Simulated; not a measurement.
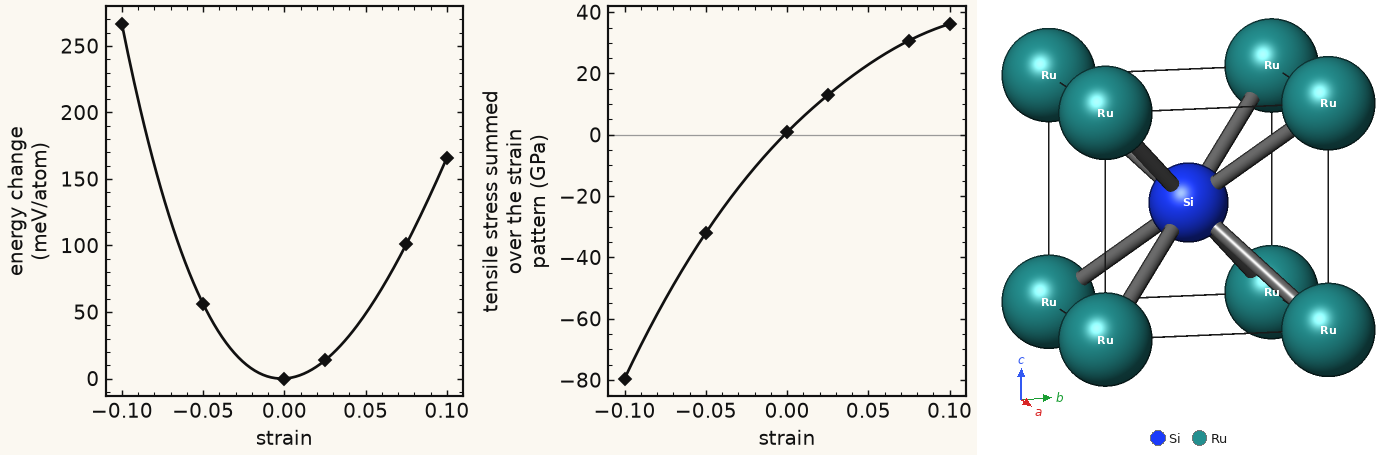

**Figure.** Energy change and tensile stress summed over the strain pattern against strain for SiRu, space group Pm-3m (No. 221). The cell is drawn beside the plot.

The energy rises on both sides of the starting structure, which is therefore the lowest of these points. The energy change is 267 meV/atom at strain −0.100 and 166 meV/atom at 0.100; the lowest computed point is at strain 0.000 (0 meV/atom). The tensile stress summed over the strain pattern rises from −80 GPa at strain −0.100 to 36 GPa at 0.100, and changes sign near −0.001.

How it was computed, with an electronic-structure code: homogeneous strain of a crystal along one Voigt pattern with engineering shear, fractional coordinates fixed, by plane-wave density functional theory with PAW datasets, free energies less that of the undisturbed cell; scalar-relativistic. Level: r2SCAN, no spin polarisation.

```tsv
setting	value
wave cutoff	500 eV
k mesh	16×16×16
occupations	Gaussian
smearing width	0.15 eV
k shift	(0, 0, 0) (mesh steps)
start	as given
strain pattern	(0, 1, 0, 0, 0, 0) (xx yy zz yz xz xy with engineering shear)
```

The given structure:
```yaml
crystal:
  lattice:
    - [2.91612, 0.00000, 0.00000]
    - [0.00000, 2.91612, 0.00000]
    - [0.00000, 0.00000, 2.91612]
  atoms:
    - { symbol: Si, position: [0.50000, 0.50000, 0.50000] }
    - { symbol: Ru, position: [0.00000, 0.00000, 0.00000] }
```

Keep in mind: reference crystal is not relaxed.

Run times: 6 of the runs behind this (r2SCAN single point; inputs of 2 atoms) needed 7.7 to 17 s of wall time each (median 15 s), on one thread (processor not recorded). The program was a development build.
